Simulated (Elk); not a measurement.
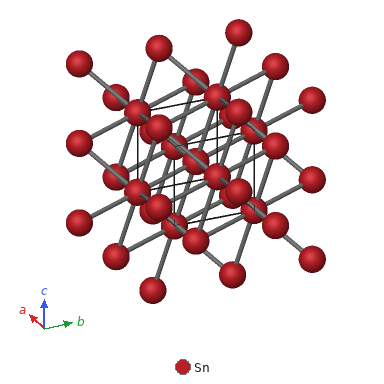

Crystal structure, ball-and-stick style, seen from a general direction. Atoms at the boundary of the conventional unit cell (the box) are drawn once for each face, edge or corner they touch. Bonded neighbours in the next cells are drawn too.

Caption:

The element is tin. The atoms follow space group Im-3m (No. 229); the Bravais lattice is body-centred cubic. Among the common structure types it is body-centred cubic (W type). The cell holds two atoms. The Sn atoms are each bonded to eight Sn in a cubic arrangement. The bonds build a three-dimensional framework.

It goes back to a structure listed in the Materials Project. The cell was then strained or its atoms displaced on purpose. An electronic-structure calculation with Elk was run on it.

Cost: the Elk run behind this took 22 s of wall time on one thread of Arm Neoverse N1. Launch command: `OMP_NUM_THREADS=1 elk`. The host was shared, so the time is rough.
